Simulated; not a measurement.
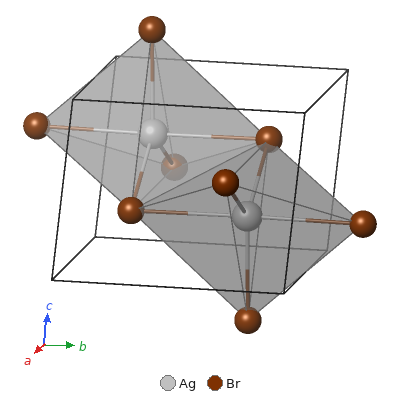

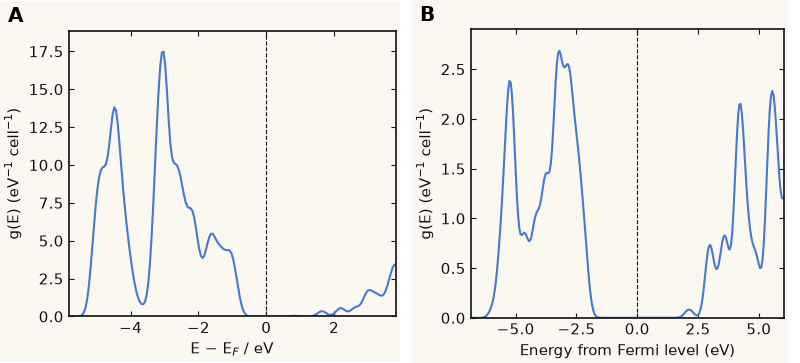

The first picture shows a structure, the second two computed total densities of states of different materials (energies from the Fermi level, put mid-gap where there is a gap; curves built from the levels of the k mesh are broadened by Gaussians of 0.3 to 0.4 eV). The structure was calculated with DFT, r2SCAN, plane waves, PAW, no spin polarisation.

Which plot belongs to the structure shown?

A. The structure is AgBr, space group P2_1/m, 4 atoms in the cell, h-MgO (five-fold) type, shear (xy) strain +3.6%, and the calculation gives a gap of 1.7 eV. The other plot: B is MgSe, space group F-43m (No. 216), 2 atoms in the cell, hydrostatic strain −3.2% (HSE06, gap 4.1 eV).

Wall times: r2SCAN single point (4 atoms), 14 s; HSE06 single point (2 atoms), 44 s. They ran on 4 threads of Arm Neoverse N1. This isn't a like-for-like benchmark. The hosts were shared, and the program was a development build.
